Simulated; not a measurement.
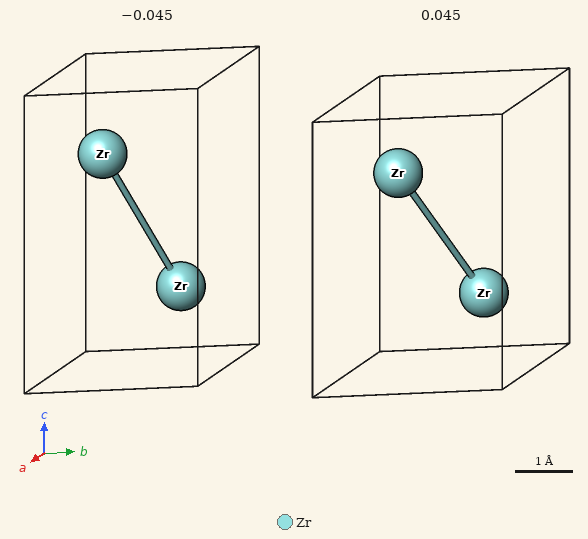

A crystal of Zr (set up in P6_3/mmc), under biaxial strain in the a–b plane (c relaxed, atoms fixed by symmetry), with energies (extrapolated to zero smearing) counted from the relaxed crystal, which is the row at zero. The picture shows the first and the last member. A ball-and-stick model of the cell of the calculation, seen slightly off an axis.

Computed with an electronic-structure code: DFT PBE, scalar-relativistic, plane waves, PAW. Settings: plane-wave cutoff 420 eV; k-point mesh 15 × 15 × 8; occupations gaussian; smearing width 0.1 eV; no spin polarisation; force threshold 0.008 eV/Å.

| strain | energy (meV/atom) | a (Å) | c (Å) |
| --- | --- | --- | --- |
| −0.045 | 43.35 | 3.086 | 5.407 |
| −0.03 | ? | ? | ? |
| −0.015 | 5.26 | 3.183 | 5.235 |
| 0.0 | 0.00 | 3.232 | 5.170 |
| 0.015 | 5.07 | 3.280 | 5.113 |
| 0.03 | 20.00 | 3.329 | 5.058 |
| 0.045 | 43.94 | 3.377 | 5.002 |

### One row is withheld. What does the calculation give there?

A parabola through three neighbouring rows (−0.045, −0.015, 0.0) gives, with Lagrange weights, (0.3333)(43.35) + (1.0000)(5.26) + (−0.3333)(0.00) = 19.71 meV/atom. The calculation gives 20.02 meV/atom (a = 3.135 Å, c = 5.315 Å). The estimate is 0.31 meV/atom too low. From the first member to the last: Zr–Zr 3.086 → 3.377 Å, Zr–Zr 3.238 → 3.171 Å.

The whole series:

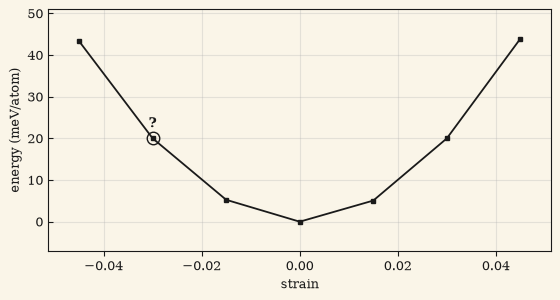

Wall-clock times with 2 atoms in the input, where recorded: PBE single point, 10 s; PBE cell relaxation (6 runs), 37 to 46 s each. They ran on one thread (processor not recorded). Each time covers all that its run computed. The program was a development build.
